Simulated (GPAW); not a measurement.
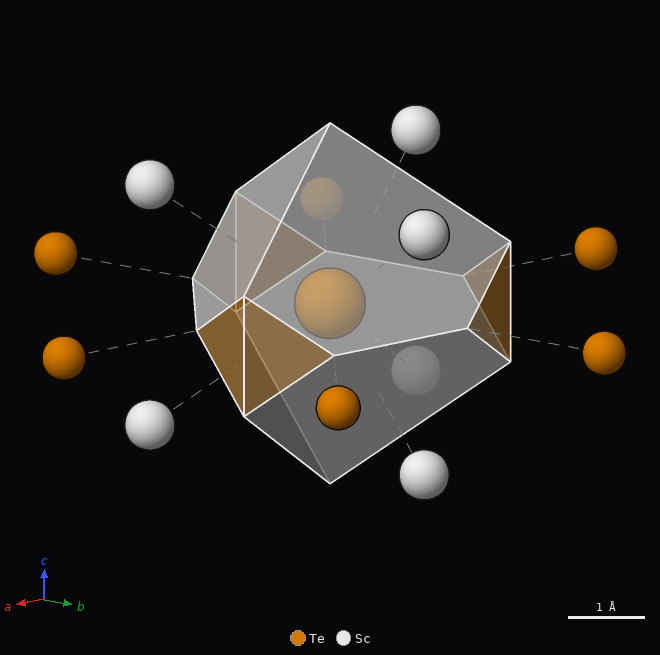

The polyhedron is the computed Voronoi (Dirichlet) cell of the central atom: each face lies in the plane that bisects the line to a neighbour. Central atom: Te (2c) in ScTe; faces take the colour of the neighbour behind them. Origin: an entry of the Crystallography Open Database, as set up for an electronic-structure calculation.

ScTe, space group P6_3/mmc (No. 194), a = 4.122 Å, b = 4.122 Å, c = 6.735 Å, α = 90.00°, β = 90.00°, γ = 120.00°

| site | Wyckoff | x | y | z |
| --- | --- | --- | --- | --- |
| Te | 2c | 0.6667 | 0.3333 | 0.7500 |
| Sc | 2a | 0.0000 | 0.0000 | 0.5000 |

What is the volume of this Voronoi cell?

25.8 Å³, against a mean of 24.8 Å³ per atom in this structure.

How many faces does the cell have, and of which kinds?

12 faces, index ⟨6,0,6,0⟩.

Tabulate the neighbours by distance and solid angle.

| neighbour | faces | distance (Å) | solid angle (% of sphere) |
| --- | --- | --- | --- |
| Sc | 6 | 2.92 | 91.2 |
| Te | 6 | 4.12 | 8.8 |

Run time: the PBE single point behind this (4 atoms in its input) took 66 s on one thread of Arm Neoverse V2. The host was shared, so the time is rough.
